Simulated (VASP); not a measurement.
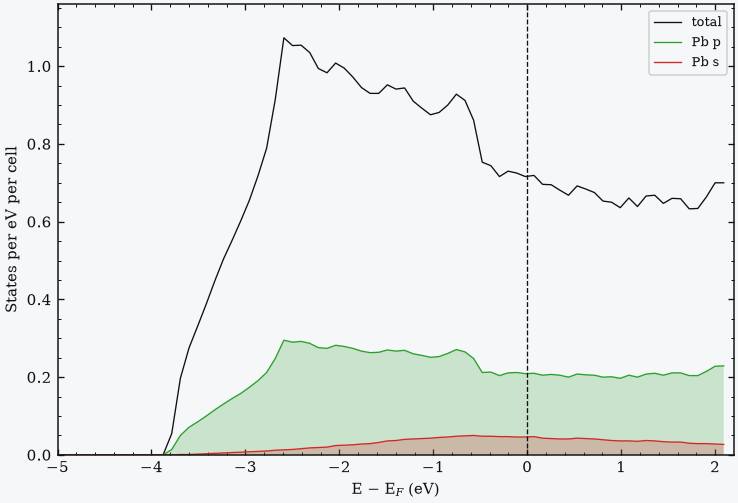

Density of states. Energies are counted from the Fermi level. The partial curves are projected inside the PAW spheres; the rest of the total lies in parts that aren't drawn and between the spheres.

System: CsCl-type LiPb, space group Pm-3m, 2 atoms in the cell; cubic a = 3.576 Å.

Level of theory: PBE, VASP PAW PBE potentials, release 64 (Li_sv, Pb_d), no spin polarisation, no spin-orbit coupling, 12×12×12 k mesh in the self-consistent step, 520 eV cutoff, Gaussian smearing of 0.1 eV; code VASP.

Question: What is the density of states at the Fermi level?

Answer: It is a metal. The density of states at the Fermi level is about 0.72 per eV and cell (mean within 0.25 eV), or 0.36 per atom.

The density of states was taken on a 18×18×18 mesh with the tetrahedron method. Spin-orbit coupling is left out, which matters for Pb. The cell was derived from a database entry in an earlier step, so it needn't be the measured one.

The VASP run behind this (2 atoms in its input) took 87 s of wall time on one MPI rank of Intel Xeon Platinum 8259CL (Skylake/Cascade Lake). Command: `mpirun -np 1 vasp_std > vasp.out`. The host was shared with other jobs.
